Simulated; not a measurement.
Take the following structure.

```
CELL_PARAMETERS angstrom
4.04165 0.00000 0.00000
-2.02083 3.50017 0.00000
0.00000 0.00000 6.57476
ATOMIC_POSITIONS crystal
Al 0.33333 0.66667 0.99998
Al 0.66667 0.33333 0.49998
As 0.33333 0.66667 0.37602
As 0.66667 0.33333 0.87602
```

**What does this file describe?**

Formula: AlAs. It belongs to space group P6_3mc (No. 186) and has a primitive hexagonal lattice. Prototype: wurtzite. One cell contains 2 Al, 2 As, 4 atoms in all. Each Al atom is coordinated by four As in a tetrahedral arrangement at 2.47 Å. Each As atom has four Al in a tetrahedral arrangement at 2.47 Å around it. The bonds build a three-dimensional framework.

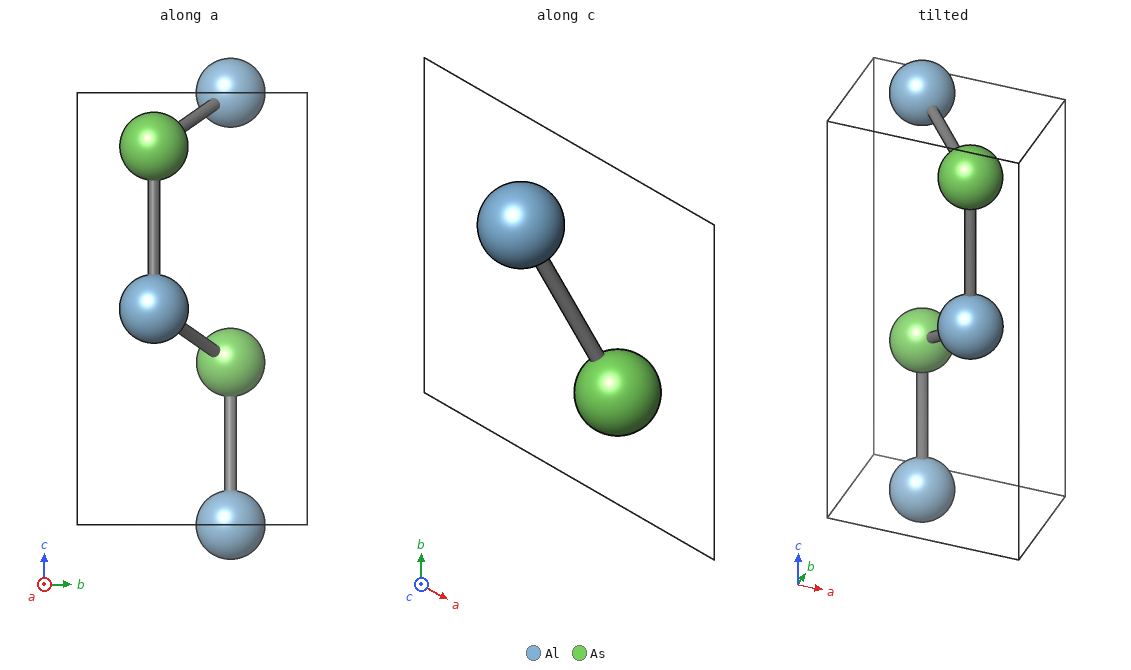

Crystal structure, ball-and-stick style, seen along the a axis, along the c axis and slightly off an axis. The conventional unit cell is drawn as a box.

The cell started as a structure listed in the Materials Project. Earlier steps of the study may have refined or changed the cell and positions. It was run through an electronic-structure code as a DFT input.

Time and hardware: the run behind this (4 atoms in its input, 2 SCF iterations) took 16 s on one thread of Arm Neoverse V2, with a peak memory of 0.36 GiB. Command: `dft run input.yaml --threads 1 --pin off --max-ram 2560MiB --backend cpu --events-out ev --progress --plain --runs-dir out`. The host was shared, and the program was a development build.
